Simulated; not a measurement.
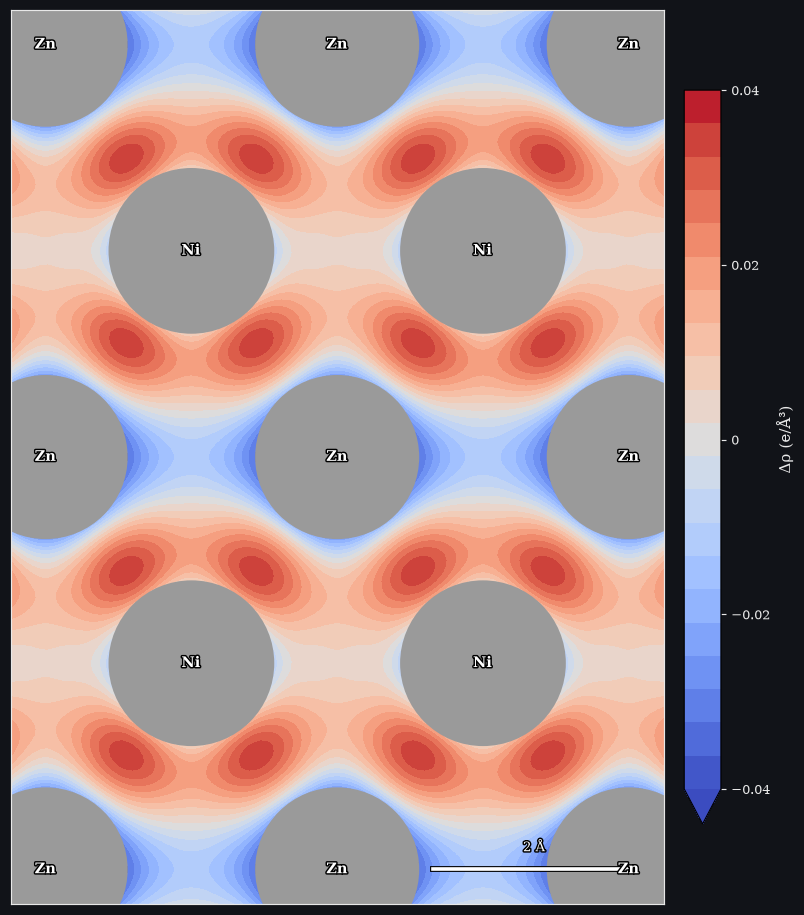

Figure. ZnNi. Density of the crystal less the densities of its Zn sublattice and of the rest (Ni), each computed alone with the atoms in place (the rest with spin, the Zn sublattice without): a map on the (110) plane of the conventional cell, with grey discs over the atomic cores. Cores are masked to 0.8 Å (Zn) and 0.8 Å (Ni).

Space group Pm-3m; the calculation finds a residual pressure of about −3 GPa at this fixed cell; spin-polarised.

These are results of DFT PBE, scalar-relativistic, plane waves, PAW, not measurements.

In a PAW calculation such maps are meaningful between the atoms, not at the nuclei.

Q: What does the difference density show?

A: Over the whole cell, outside the masked cores, the largest gain, 0.03 e/Å³, lies 1.2 Å from a nickel nucleus and 1.4 Å from a zinc one, and the largest loss, 0.03 e/Å³, lies 0.9 Å from a zinc nucleus.
About 0.2 e is rearranged for each Zn atom.
By Bader's partition Zn carries +0.21 e, so little net charge passes. Among metals such charges hang on how the charge between the atoms is shared out.

Q: What is E(crystal) − E(Zn sublattice) − E(rest) for each Zn atom?

A: E(crystal) − E(Zn sublattice) − E(rest) is −2.9 eV for each Zn atom (negative: bound). The references are the frozen sublattices, not the elements, so this isn't a formation energy. A moment in a sublattice run without spin would make it less negative.

Time and hardware: 3 timed runs behind this took 2.8 to 19 s of wall time each, on 2 threads of Arm Neoverse N1. Launch command: `dft run input.yaml --threads 2 --pin off --max-ram 4096MiB --backend cpu --events-out ev --progress --plain --runs-dir out`. The hosts were shared, so the times are rough. The program was a development build.
